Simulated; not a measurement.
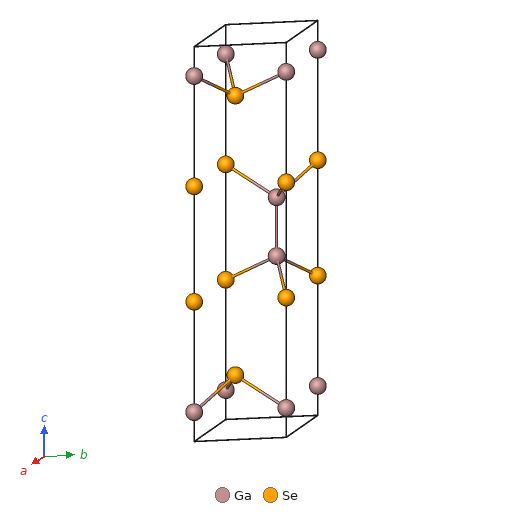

System: GaSe, space group P-6m2 (No. 187). The picture shows the conventional cell.

The given structure:
```
Ga Se
1.0
     3.74715    0.00000    0.00000
    -1.87358    3.24513    0.00000
     0.00000    0.00000   16.33782
Ga Se
4 4
Direct
  0.33333 0.66667 0.42556
  0.33333 0.66667 0.57444
  0.00000 0.00000 0.07443
  0.00000 0.00000 0.92557
  0.66667 0.33333 0.14615
  0.66667 0.33333 0.85385
  0.00000 0.00000 0.35385
  0.00000 0.00000 0.64615
```

Computed with an electronic-structure code: infrared-active and silent optical phonons at the zone centre of an insulator with atoms at rest in the given cell, intensity summed over the level, zero macroscopic field, imaginary frequencies are negative; PAW. Level: PBEsol, no spin polarisation.

```tsv
setting	value
wave cutoff	420 eV
k mesh	12×12×2
occupations	fixed
pressure	0 GPa
```

Describe the result: the infrared spectrum of the zone-centre phonons.

The strongest infrared line is at 209.2 cm⁻¹, followed by 209.9 (21 % of it) and 236.0 (8 % of it).

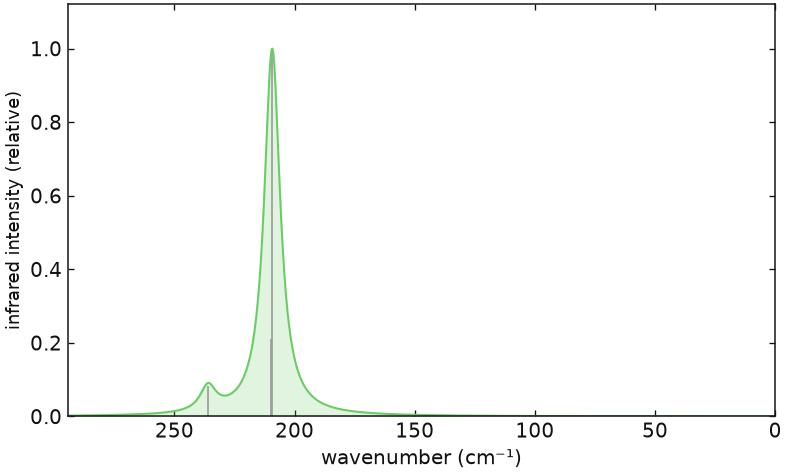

Lines are broadened by Lorentzians of 8 cm⁻¹ full width; the spectrum is scaled to its strongest line. These are zero-field (TO) frequencies; inactive modes don't show.

Caveats: response not fully shown to be converged on the k mesh.

The PBEsol phonon run behind this took 43 min (wall time) on 2 threads of Arm Neoverse N1, with a peak memory of 4.4 GiB. Launch command: `dft run input.yaml --threads 2 --pin off --max-ram 7168MiB --backend cpu --events-out ev --progress --plain --runs-dir out`. The host was shared, so the time is rough. The program was a development build.
